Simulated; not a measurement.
## Run report: PtTe$_{2}$, single-point calculation

System: PtTe$_{2}$ (P-3m1, 3 atoms in the cell).
Method: DFT, LDA, dispersion d3bj, plane waves, PAW, no spin polarisation.

The structure derives from an entry of the Crystallography Open Database. Figures and captions count atoms from 1; the log counts them from 0 in places.

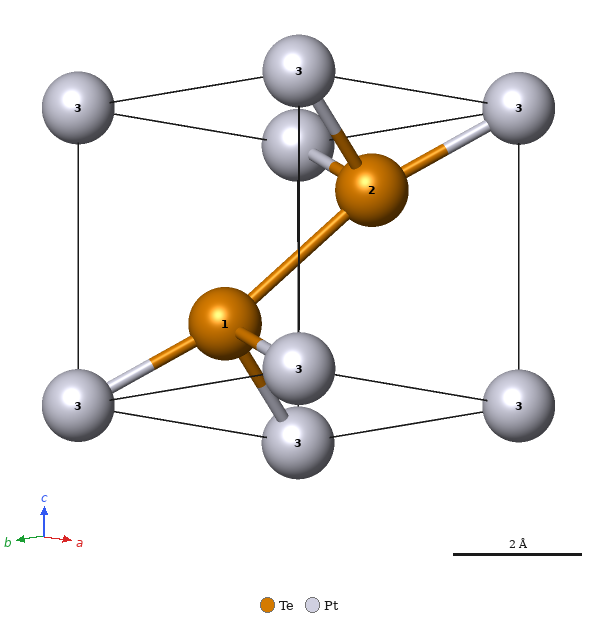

*The structure (ball-and-stick view of the cell of the calculation, seen at an oblique angle; atoms are numbered from 1 in the order of the input).*

Near neighbours in the crystal (not all of them lie inside the picture): Te has 3 Pt at 2.68 Å and 3 Te at 3.19 Å; Pt has 6 Te at 2.68 Å.

### Input file
```yaml
crystal:
  lattice:
    - [4.0057095042, 0.0, 0.0]
    - [-2.0028547521, 3.4690461908, 0.0]
    - [0.0, 0.0, 4.8996609123]
  atoms:
    - { symbol: Te, position: [0.3333333333, 0.6666666667, 0.2753941412] }
    - { symbol: Te, position: [0.6666666667, 0.3333333333, 0.7246058588] }
    - { symbol: Pt, position: [0.0, 0.0, 0.0] }
kpoints:
  mp_grid: { grid: [12, 12, 8] }
hamiltonian:
  xc: lda
  dispersion: d3bj
scf:
  occupations: { method: gaussian, width: 0.1 }
  mixing: { preconditioner: none }
output:
  forces: true
  eigenvalues: true
  stress: true
```

Run as:
```bash
dft run input.yaml --threads 1 --pin off --max-ram 2560MiB --backend cpu --events-out ev --progress --plain --runs-dir out
```

### Log
```
Warning: the engine holds no damping parameters fitted to this dispersion correction and functional, so the run takes those fitted to pbe (hamiltonian.dispersion, under Limitations)
Engine: dft, aarch64-unknown-linux-gnu
Pseudopotentials: kind: paw
Pseudopotential: Te, paw, valence charge 16, recommended cutoff 420 eV (normal), Te.paw
Pseudopotential: Pt, paw, valence charge 18, recommended cutoff 420 eV (normal), Pt.paw
Functional definition: SPW92
  exchange = slater_x
  correlation = pw_c
Crystal: 3 atoms, lattice volume = 68.086 Å³
Basis set: ecut = 420 eV, 1373 PW (Γ)
Bands: 30, of which v1, the nominal top of the filled ones, is band 25 counted from 1 (24 counted from 0)
Symmetry: 12 space group operations
Space group: P-3m1 (ITA 164), of the structure as read, at distance tolerance 4.1e-5 Å
k-points: 131 of 1152
Non-local potential: Te, projectors of the file, l = 0: 2, l = 1: 2, l = 2: 2, l = 3: 2
Non-local potential: Pt, projectors of the file, l = 0: 3, l = 1: 2, l = 2: 2, l = 3: 1
PAW form: soft (Blöchl's): semilocal exchange-correlation on the pseudo side does not see the compensation charge
PAW frozen core: Te, regenerated for the run's functional, and the local potential with it (the file was generated under x = pbe(κ = 0.804, μ = 0.2195149727645171), c = pbe(β = 0.06672455060314922))
PAW frozen core: Pt, regenerated for the run's functional, and the local potential with it (the file was generated under x = pbe(κ = 0.804, μ = 0.2195149727645171), c = pbe(β = 0.06672455060314922))
PAW one-centre angular grid: Te, 590 points (default); XC on 64 Gauss nodes
PAW one-centre angular grid: Pt, 590 points (default); XC on 64 Gauss nodes
Initial density: superposition of atomic densities (neutral atoms: chi_scale 0, normalization atom), corrected by the library's trained network
Initial wavefunctions: pseudopotential atomic-orbital guess
Functional: x = slater, c = lda
SCF iter   1: F=—  HF=-25902.412386 eV  |F-HF|=—  |Δ(HF+E_count)|=         —  Δρ=6.75e-3  dr2=2.32e-2  ethr=1.77e-3  ⟨swp⟩=6.0  Hψ=16533  notcnv=0
SCF iter   2: F=—  HF=-25902.409302 eV  |F-HF|=—  |Δ(HF+E_count)|=   3.08e-3  Δρ=4.90e-3  dr2=2.44e-2  ethr=4.65e-5  ⟨swp⟩=3.0  Hψ=8372  notcnv=0  defer=4
SCF iter   3: F=—  HF=-25902.405593 eV  |F-HF|=—  |Δ(HF+E_count)|=   3.71e-3  Δρ=2.51e-3  dr2=4.53e-3  ethr=4.65e-5  ⟨swp⟩=2.0  Hψ=4964  notcnv=0  defer=4
SCF iter   4: F=—  HF=-25902.404754 eV  |F-HF|=—  |Δ(HF+E_count)|=   8.39e-4  Δρ=9.26e-4  dr2=2.47e-4  ethr=9.06e-6  ⟨swp⟩=2.0  Hψ=4329  notcnv=0  defer=4
SCF iter   5: F=—  HF=-25902.404711 eV  |F-HF|=—  |Δ(HF+E_count)|=   4.32e-5  Δρ=2.45e-4  dr2=1.23e-5  ethr=4.93e-7  ⟨swp⟩=2.6  Hψ=6413  notcnv=0  defer=4
SCF iter   6: F=—  HF=-25902.404702 eV  |F-HF|=—  |Δ(HF+E_count)|=   8.69e-6  Δρ=3.99e-5  dr2=4.70e-7  ethr=2.45e-8  ⟨swp⟩=1.5  Hψ=4174  notcnv=0  defer=4
SCF iter   7: F=-25902.404702 eV  HF=-25902.404702 eV  |F-HF|=4.42e-9  |Δ(HF+E_count)|=   8.35e-8  Δρ=4.04e-6  dr2=7.85e-9  ethr=2.00e-10  ⟨swp⟩=8.2  Hψ=17727  notcnv=0
SCF 1 converged in 7 iterations: F = -25902.404702 eV  dr2 = 7.85e-9
  greatest PAW one-centre occupation: 1.000 electrons in one spin orbital (limit 2), on the Pt atom at site 2 (counted from 0), in its partial waves of l = 0
SCF converged after 7 iterations
Free energy (F): -25902.404702 eV
Harris-Foulkes:  -25902.404702 eV  (|F-HF|=4.42e-9)
Internal energy: -25902.398358 eV  (E = F + TS)
E sigma→0 (E₀):  -25902.401530 eV
Entropy (-TS):   -0.006345 eV (-2.115 meV/atom)
Fermi energy:    14.901358 eV
--- Per-component energies (eV) ---
  E_band       = -645.449020
  E_kinetic    = 1007.823980
  E_local      = -4098.970041  (includes V_loc(G=0)·N_el)
  E_nonlocal   = -402.809997
  E_hartree    = 2213.459843
  E_xc         = -511.353449
  E_vxc        = -516.746932  (∫ρ·V_xc dr)
  E_paw        = -18198.725129  (= ΣΔE_a)
  E_vpaw       = -1061.659475  (= ΣTr[D̂ρ^β])
  E_aug_tail   = -0.000160  (compensation charges beyond the density's cutoff)
  E_ewald      = -5911.834543
  E_disp       = -1.810053  (pairwise vdW)
  E_core_change = 1.821192  (= ΣΔE_core)
  E_smearing   = -0.006345  (= −TS)
  E_closure    = 0.000000  (closes the sum)
  Σ components = -25902.404702   (vs F -25902.404702, Δ=0.00e0)
--- Forces (eV/Å), atoms counted from 1 ---
  atom   1  Te    -0.00000000    -0.00000000    -0.32181207
  atom   2  Te     0.00000000     0.00000000     0.32181207
  atom   3  Pt     0.00000000    -0.00000000     0.00000000
  max |Σ_I F_I| component: 8.67e-19 eV/Å
--- Stress (GPa, compression-positive) ---
       -2.221044       0.000000       0.000000
        0.000000      -2.221044       0.000000
        0.000000       0.000000      -1.269092
  P = ⅓ Tr σ = -1.9037 GPa (-19.037 kbar)
--- Band table (eV; the first three rows and the last of 131) ---
  k-point 0: bands = ["-84.3473", "-38.5153", "-38.5153", "-38.4324", "-22.6445", "-22.6445", "-22.6223", "-22.6108", "-22.6108", "-22.6078", "-22.6050", "-22.6050", "-22.5941", "-22.5941", "0.2762", "4.4426", "7.8221", "9.0092", "9.0092", "11.0846", "11.0846", "12.1729", "14.4059", "14.4059", "15.4765", "15.4765", "16.4782", "17.5048", "19.2800", "20.9428"]
  k-point 1: bands = ["-84.3473", "-38.5153", "-38.5153", "-38.4324", "-22.6437", "-22.6437", "-22.6222", "-22.6124", "-22.6124", "-22.6078", "-22.6036", "-22.6036", "-22.5946", "-22.5946", "0.3677", "4.0634", "8.2562", "9.0329", "9.0329", "11.0732", "11.0732", "12.1984", "14.1502", "14.1502", "15.7965", "15.7965", "16.1340", "17.4863", "19.6631", "20.8508"]
  k-point 2: bands = ["-84.3473", "-38.5153", "-38.5153", "-38.4325", "-22.6416", "-22.6416", "-22.6219", "-22.6154", "-22.6154", "-22.6079", "-22.6016", "-22.6016", "-22.5957", "-22.5957", "0.6402", "3.2773", "9.0918", "9.0918", "9.1765", "11.0485", "11.0485", "12.2769", "13.7371", "13.7371", "15.1975", "16.4052", "16.4052", "17.9004", "20.2848", "20.5648"]
  k-point 130: bands = ["-84.3473", "-38.5178", "-38.5178", "-38.4322", "-22.6358", "-22.6270", "-22.6270", "-22.6071", "-22.6065", "-22.6065", "-22.6062", "-22.6048", "-22.6048", "-22.6027", "2.8963", "2.8963", "8.3996", "8.3996", "8.9986", "10.1051", "10.8683", "10.8683", "11.3922", "12.1256", "12.1256", "17.9930", "17.9930", "21.1018", "21.5728", "22.1043"]
```

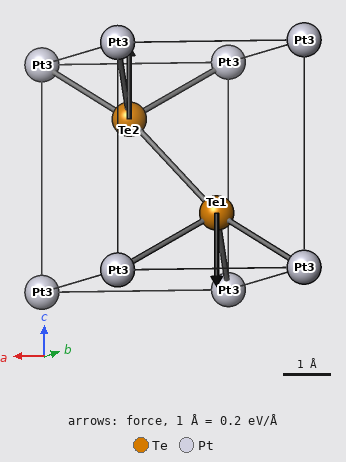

*Forces on the atoms as black arrows (ball-and-stick view of the cell of the calculation, seen at an oblique angle; atoms are numbered from 1 in the order of the input).*

The largest act on Te1, Te2 (0.32 eV/Å). The geometry is not a stationary point of this energy.

### Results in brief

- outcome: converged
- space group (tolerance 0.01 Å): P-3m1 (164)
- electrons treated: 50
- free energy: −25902.4047 eV
- Fermi energy: 14.901 eV
- gap on the k-point mesh: none (metallic)
- pressure: −1.90 GPa
- largest force (length of the vector): 0.322 eV/Å
- hardware: 1 thread of Arm Neoverse V2, 24 GiB of memory available, shared host
- wall time: 11 s
- peak memory: 0.46 GiB

### Notes

Settings chosen away from the usual ones: hamiltonian.xc set to lda (from pbe); scf.mixing.preconditioner set to none; basis.ecutwfc removed. Notes on the run: the dispersion correction has no parameters fitted for this combination and takes those fitted for PBE. Spin–orbit coupling is left out, which matters for Pt.
